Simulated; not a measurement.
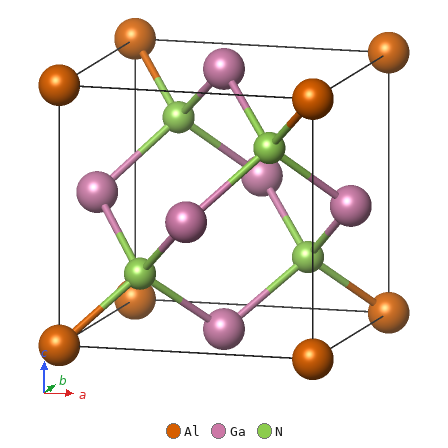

System: AlGa₃N₄, space group P-43m (No. 215). The picture shows the conventional cell.

Starting cell:
```
CELL_PARAMETERS angstrom
4.49716 0.00000 0.00000
0.00000 4.49716 0.00000
0.00000 0.00000 4.49716
ATOMIC_POSITIONS crystal
Al 0.00000 0.00000 0.00000
Ga 0.50000 0.50000 0.00000
Ga 0.50000 0.00000 0.50000
Ga 0.00000 0.50000 0.50000
N 0.75502 0.75502 0.24498
N 0.75502 0.24498 0.75502
N 0.24498 0.75502 0.75502
N 0.24498 0.24498 0.24498
```

Method: optical phonons of an insulator on the approach to the zone centre along x, y and z with the field of polar modes, imaginary frequencies are negative; plane waves with PAW datasets. Level: PBEsol, no spin polarisation.

- wave cutoff: 420 eV
- k mesh: 6×6×6
- occupations: fixed
- volume relative to the relaxed cell: 1.02

Predict the polar optical modes, transverse and longitudinal, approaching the zone centre along x.

The transverse (TO, twofold) lines lie at 401.7, 543.7 and 630.4 and the longitudinal (LO) ones at 605.4 and 749.9 cm⁻¹, the same along x, y and z by the cubic symmetry.

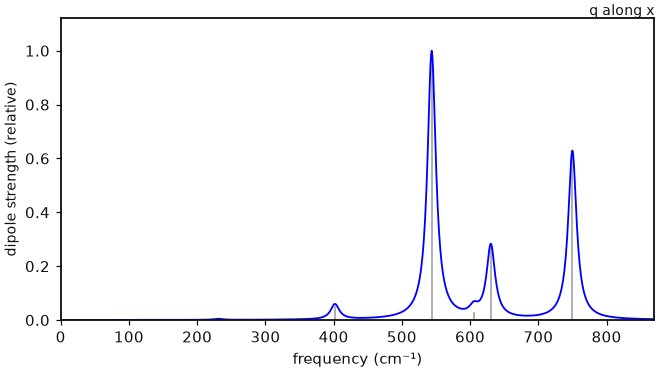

Lines are broadened by Lorentzians of 15 cm⁻¹ full width; the spectrum is scaled to its strongest line.

Keep in mind: response not fully shown to be converged on the k mesh.

Run time: the PBEsol phonon run behind this took 98 s of wall time on 2 threads of Intel Xeon 6975P-C (Granite Rapids), with a peak memory of 1.9 GiB. Launch command: `dft run input.yaml --threads 2 --pin off --max-ram 6144MiB --backend cpu --events-out ev --progress --plain --runs-dir out`. The host was shared, and the program was a development build.
